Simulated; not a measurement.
Consider WO₃.

The calculation's input:

```
crystal:
  lattice:
    - [-3.8261309304, 3.8261309304, 0.0]
    - [0.0, 3.8261309304, -3.8261309304]
    - [-3.8261309304, 0.0, -3.8261309304]
  atoms:
    - { symbol: W, position: [0.5, 0.5, 0.5] }
    - { symbol: W, position: [0.0, 0.0, 0.0] }
    - { symbol: O, position: [0.25, 0.75, 0.75] }
    - { symbol: O, position: [0.75, 0.25, 0.25] }
    - { symbol: O, position: [0.25, 0.25, 0.75] }
    - { symbol: O, position: [0.75, 0.75, 0.25] }
    - { symbol: O, position: [0.25, 0.75, 0.25] }
    - { symbol: O, position: [0.75, 0.25, 0.75] }
basis:
  ecutwfc: 420
kpoints:
  mp_grid: { grid: [8, 8, 8] }
hamiltonian:
  xc: pbe
scf:
  occupations: { method: gaussian, width: 0.1 }
output:
  forces: true
  stress: true
  eigenvalues: true
  write_density: true
  write_potential: true
  elf: true
  volumetric_format: npy
relax:
  adjacent_minimum: "off"
  f_tol: 0.015
  max_steps: 60
  cell: { stress_tol: 0.15 }
```

Run with:

```sh
dft run input.yaml --threads 1 --pin off --max-ram 2560MiB --backend cpu --events-out ev --progress --plain --runs-dir out
```

The fields are those of the relaxed geometry.

Space group Pm-3m; a structure from a database of computed crystals, not necessarily the ambient phase.

Level of theory: DFT PBE, scalar-relativistic, plane waves, PAW.

### What can the converged valence pseudo-density and electron localisation function tell about the bonding?

W–O (1.91 Å): ρ is about 1.1 e/Å³ halfway; the ELF peaks at about 0.80 in the valence shell of O, 0.6 Å from its nucleus, and drops to about 0.25 between the two atoms.

### Does the calculation make it a metal, or give it a gap?

It is gapped, with a Kohn–Sham gap of 0.63 eV on the k-point mesh (the band edges may lie off the mesh, which would make the gap smaller).

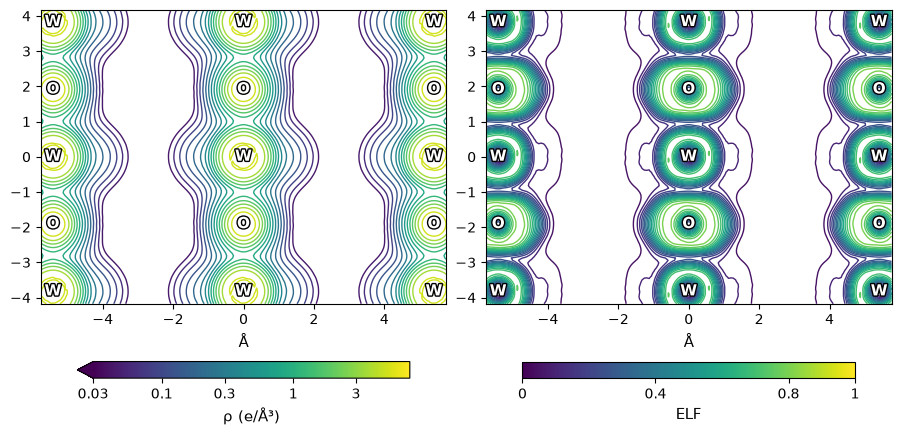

Computed valence pseudo-density and electron localisation function on the (11̄0) plane of the calculation cell, in this order. 

The density is the valence pseudo-density of a PAW calculation; it isn't the true density close to the nuclei.

The PBE cell relaxation behind this (8 atoms in its input) needed 17 s on one thread of Arm Neoverse V1, with a peak memory of 0.42 GiB. The host was shared with other jobs. The program was a development build.
